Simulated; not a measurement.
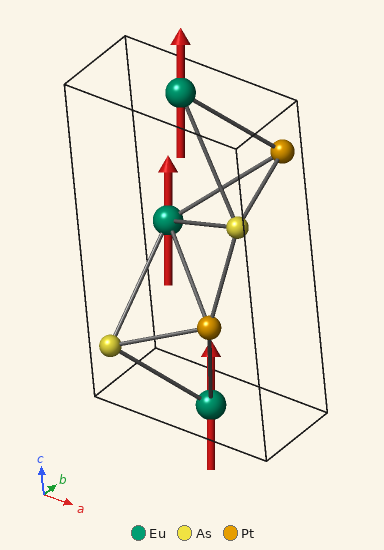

The image is a ball-and-stick drawing of a crystal, viewed slightly off an axis. The wireframe shows the cell (the run's own, in a reduced setting). Arrows are the site magnetic moments above 0.25 μB (those induced on non-metal atoms are left out); longer means larger, and red and blue are up and down (without spin-orbit coupling the axis itself is arbitrary).

This is the state reached for EuAsPt. Theory: DFT PBE, scalar-relativistic, plane waves, PAW. Numerical settings: a cutoff energy of 420 eV, k-points about 0.21 Å⁻¹ apart, Gaussian smearing of 0.05 eV, collinear spins.

Question: How are the moments ordered?

Answer: Ferromagnetic (within this cell). Site moments: 2 Eu +6.7 μB. The net spin moment of the whole cell is 13.5 μB.

Origin of the cell: a structure listed in the Materials Project. The cell was then strained or its atoms displaced on purpose. It went into a calculation with the program.

Run time: the PBE single point behind this (6 atoms in its input) took 53 s on 4 threads of AMD EPYC 9R45 (Zen 5), with a peak memory of 3.2 GiB. The host was shared, and the program was a development build.
